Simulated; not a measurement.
System: substitution (removed B, added Be) in BN.

The given structure:
```xyz
4
Lattice="2.5121 0.0000 0.0000 -1.2561 2.1756 0.0000 0.0000 0.0000 8.3612" Properties=species:S:1:pos:R:3 pbc="T T T"
B     0.0000    0.0000    0.0000
B     0.0000    1.4504    4.1806
N     0.0000    1.4504    0.0000
N     1.2560    0.7252    4.1806
```

Method: charge states of a point defect in a periodic supercell, each relaxed, energies over the elements' standard states with the Fermi level at the host's valence band top, point-charge and potential alignment terms added, no band filling term, levels over that top; plane waves with PAW datasets; energies extrapolated to zero smearing. Level: PBE, allowed.

host atoms in supercell 48; wave cutoff 420 eV; k mesh 2×2×2; occupations Gaussian; smearing width 0.01 eV; k shift (0, 0, 0) (mesh steps); start displacement 0 Å; defect kind substitution; removed element B; added element Be; defect place (0, 0, 0) (fraction of the host cell vector); host gap 4.384 eV; static dielectric xx yy zz (5.46, 5.46, 2.13).

Describe the result: the formation energy of each charge state against the Fermi level.

The stable charge changes at 1.09 eV (0/−1) above the valence band top. Of the charges run, the lowest is 0 at the valence band top, −1 at mid-gap and −1 at the conduction band bottom, 4.38 eV higher. With the Fermi level at mid-gap the formation energy is 2.0 eV against the elements' standard states.

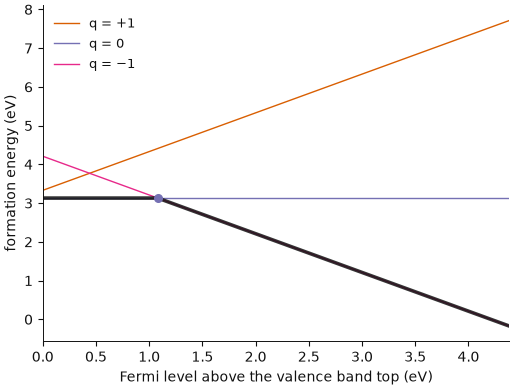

The thick line follows the lowest charge state; the axis spans the host's computed gap.

Caveats: a crossing between the sampled k points may be missed; bands overlap; charged cell in a neutralising background; coarse k mesh; narrow smearing for a metal; no spin polarisation, a magnetic state may lie lower; potential alignment in doubt; small supercell; starting moments lost; symmetry that the supercell leaves at the site kept.

Wall-clock times with 48 atoms in the input: PBE single point, 3.9 s; PBE relaxation (3 runs), 23 to 61 s each. They ran on 4 threads of Arm Neoverse V2. Launch command: `dft run input.yaml --threads 4 --pin off --max-ram 6144MiB --backend cpu --events-out ev --progress --plain --runs-dir out`. The times give a sense of scale, and aren't a controlled comparison. The machines were shared with other jobs. The program was a development build.
